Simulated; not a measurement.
System: fcc Pt, space group Fm-3m (No. 225), 1 atom in the primitive cell. The cell is scaled at fixed shape and fractional positions; at the middle volume, cubic a = 3.922 Å. Computed with an electronic-structure code: r2SCAN, built-in PAW, no spin polarisation, no spin-orbit coupling, 12×12×12 k mesh, 500 eV cutoff, Fermi-Dirac smearing of 0.05 eV.

It is a metal. At 15.08 Å³/atom some levels near the Fermi level are X double above at +0.51 eV, L single below at −0.30 eV, Γ double below at −1.77 eV and Γ band bottom at −10.50 eV (named by k point, degeneracy and side).

Question: How does each level move against the Fermi level from 14.18 Å³/atom to 15.98 Å³/atom?

Answer: X double above goes from +0.58 to +0.46 eV, L single below goes from −0.56 to −0.06 eV, Γ double below goes from −1.95 to −1.61 eV and Γ band bottom goes from −11.24 to −9.83 eV. The Fermi level lies 11.24 eV above the band bottom at the smallest volume and 9.83 eV at the largest, a power law of about V^−1.11.

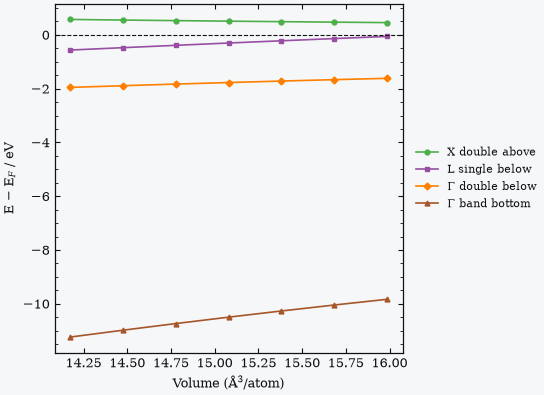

Levels at named k points against volume, from the Fermi level of each run. Each is named by its point, its degeneracy (spin aside) and its side of the Fermi level at the middle volume, where it is the nearest level on that side; the band bottom is the lowest valence level above the core-like shells.

| volume | X double above (eV) | L single below (eV) | Γ double below (eV) | Γ band bottom (eV) |
| --- | --- | --- | --- | --- |
| 14.18 Å³/atom | 0.58 | −0.56 | −1.95 | −11.24 |
| 14.48 Å³/atom | 0.55 | −0.47 | −1.89 | −10.98 |
| 14.78 Å³/atom | 0.53 | −0.39 | −1.83 | −10.73 |
| 15.08 Å³/atom | 0.51 | −0.30 | −1.77 | −10.50 |
| 15.38 Å³/atom | 0.49 | −0.22 | −1.72 | −10.27 |
| 15.68 Å³/atom | 0.47 | −0.14 | −1.66 | −10.05 |
| 15.98 Å³/atom | 0.46 | −0.06 | −1.61 | −9.83 |

Spin-orbit coupling is left out, which matters for Pt. The PAW data sets were made with another functional. The Fermi level is that of this mesh and smearing. The pressure runs from 26 to −10 GPa along the series.

Time and hardware: 7 timed runs behind this (r2SCAN single point) took 1.4 to 1.9 s of wall time each (median 1.6 s), on 2 threads of Arm Neoverse V1. Launch command: `dft run input.yaml --threads 2 --pin off --max-ram 5632MiB --backend cpu --events-out ev --progress --plain --runs-dir out`. The hosts were shared, and the program was a development build.
